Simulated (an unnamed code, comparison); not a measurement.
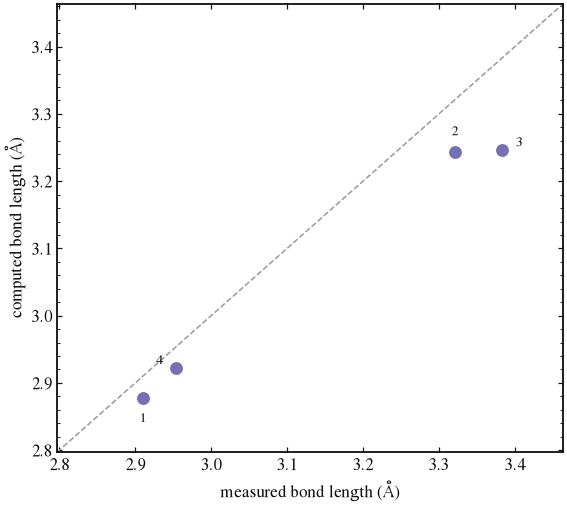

The picture above shows the comparison of calculated and measured values of the bond length for Ba₅In₄Bi₅ (tetragonal, noncentrosymmetric), space group P4nc (No. 104). The dashed line marks perfect agreement. Points: 1 = In-Bi(c) no.1; 2 = In-Bi(a) no.3; 3 = In-Bi(c) no.4; 4 = In-In no.2.

Calculation (unnamed code): density functional and related methods for the ideal system with static nuclei, beside a published experiment.

| setting | value |
| --- | --- |
| measurement temperature | 293 K |
| method | LDA |
| wave cutoff | 420 eV |
| k mesh | 4x4x4 |

The measurement: single crystal X-ray diffraction; bulk crystal.

### How well does the calculation follow the measurement?

The mean deviation, computed less measured, is −0.070 Å and the mean absolute deviation 0.070 Å; every computed value is too low.

### Which value is missed most?

The largest miss is that of In-Bi(c) no.4: 3.247 computed against 3.383 Å measured.

Notes kept with the whole set of runs made for this paper; some concern runs or levels that aren't shown here:
- Cells, moduli and phonons were computed without spin-orbit coupling.

Timing: 6 of the runs behind this (unnamed code; inputs of 28 atoms) took 7.1 s to 6 min of wall time each (median 4.1 min), on 8 threads of Intel Xeon 6975P-C (Granite Rapids). For example: LDA cell relaxation, 4.1 min. The hosts were shared, and the unnamed code was a development build.
